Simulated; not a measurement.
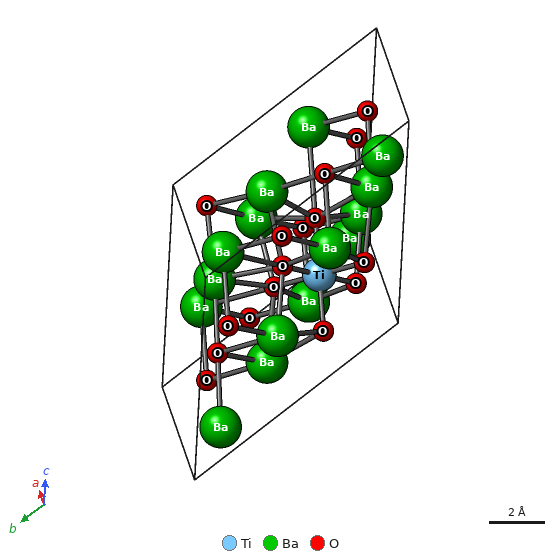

Ball-and-stick representation of a periodic structure, projected from a general direction. Atoms at the boundary of the supercell (the box) are drawn once for each face, edge or corner they touch. The host is BaO, in a cell of 32 sites, and the cell is neutral.

### Which defect is modelled here, and what are its neighbours?

Titanium on a barium site (a substitutional impurity). It is bonded to six O in an octahedral arrangement at about 2.1 Å.

Method used: unnamed code, DFT PBE, scalar-relativistic, plane waves, PAW. It ran with a kinetic-energy cutoff of 420 eV, k-points on a 2×2×2 grid, Gaussian smearing of 0.01 eV, collinear spins.

### Does the cell have a net magnetic moment?

Yes, a net moment of 0.5 μB per cell in this solution, though bands are partly filled on the k-mesh, so it needn't be a moment of the defect.

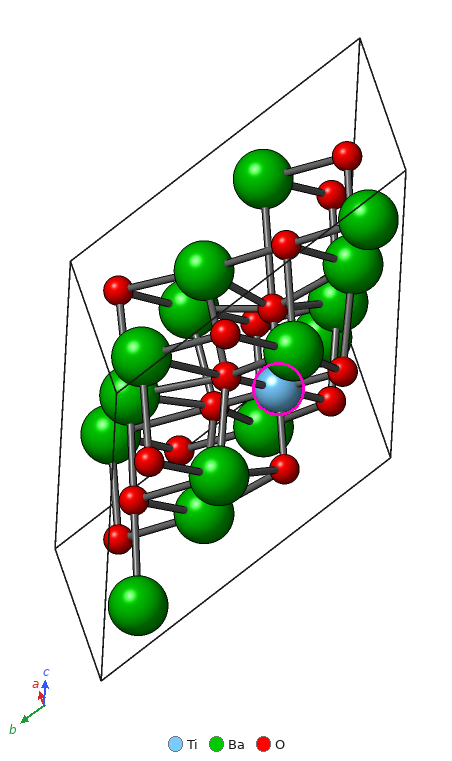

The same cell with a ring at the defect's site.

The atoms were relaxed in the host's cell with DFT PBE, scalar-relativistic, plane waves, PAW.

Timing: the PBE relaxation behind this (32 atoms in its input) took 21 s of wall time on 4 threads of Intel Xeon Platinum 8488C (Sapphire Rapids), with a peak memory of 2.3 GiB. The machine was shared with other jobs. The program was a development build.
